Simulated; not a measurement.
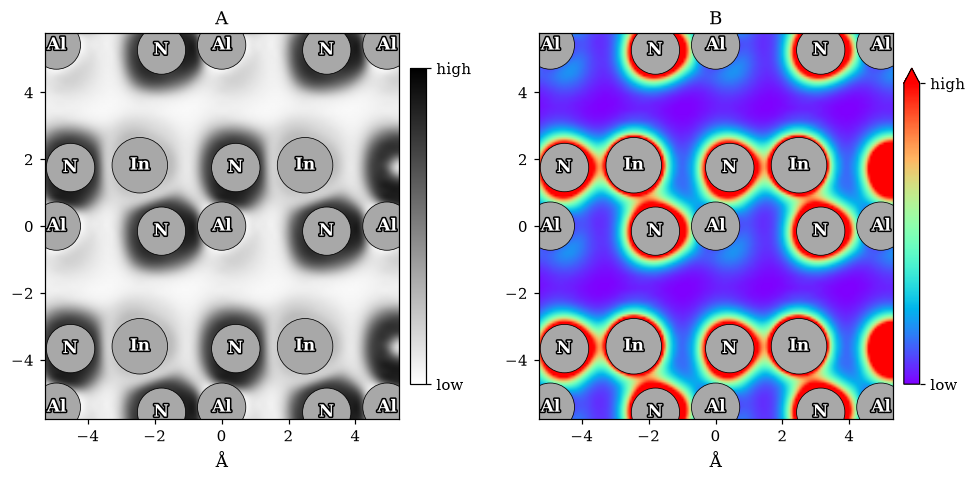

Al2InN3: 2 fields on the (110) plane of the conventional cell, with unlabelled colour scales. Grey discs cover the atomic cores.

Space group Cmc2₁; a point of a scan over the structure, not its minimum; a cell that goes back to a database of computed crystals (as listed there, or changed since), not necessarily the ambient phase; not relaxed (largest force 0.9 eV/Å); computed pressure about 29 GPa in this cell; PAW files of the earlier set (soft_1).

The calculation used DFT PBE, scalar-relativistic, plane waves, PAW.

```
CELL_PARAMETERS angstrom
9.25669 0.00000 0.00000
0.00000 -5.61584 0.00000
0.00000 0.00000 -4.94136
ATOMIC_POSITIONS crystal
Al 0.17165 0.83679 0.00826
Al 0.67165 0.33679 0.00826
Al 0.32835 0.33679 0.00826
Al 0.82835 0.83679 0.00826
Al 0.32835 0.66321 0.50826
Al 0.82835 0.16321 0.50826
Al 0.17165 0.16321 0.50826
Al 0.67165 0.66321 0.50826
In 0.00000 0.32207 0.01301
In 0.50000 0.82207 0.01301
In 0.00000 0.67793 0.51301
In 0.50000 0.17793 0.51301
N 0.18519 0.85157 0.64430
N 0.68519 0.35157 0.64430
N 0.31481 0.35157 0.64430
N 0.81481 0.85157 0.64430
N 0.31481 0.64843 0.14430
N 0.81481 0.14843 0.14430
N 0.18519 0.14843 0.14430
N 0.68519 0.64843 0.14430
N 0.00000 0.29824 0.59387
N 0.50000 0.79824 0.59387
N 0.00000 0.70176 0.09387
N 0.50000 0.20176 0.09387
```

**The panels show electron localisation function and valence pseudo-density in some order. Assign them.**

Panel A: electron localisation function. Panel B: valence pseudo-density. From the grid: Al–N (1.81 Å): ρ at the midpoint is about 0.79 e/Å³; the ELF peaks at about 0.90 between the atoms, as expected for a shared but strongly polarised pair. In–N (2.08 Å): ρ is about 0.65 e/Å³ halfway; the ELF peaks at about 0.80 in the valence shell of N, 0.6 Å from its nucleus, and is about 0.25 at the midpoint (no shared electron pair shows on this line).

The PBE single point behind this (12 atoms in its input) needed 14 s of wall time on 4 threads of Arm Neoverse V1, with a peak memory of 0.67 GiB. Launch command: `dft run input.yaml --threads 4 --pin off --max-ram 8192MiB --backend cpu --events-out ev --progress --plain --runs-dir out`. The host was shared with other jobs. The program was a development build.
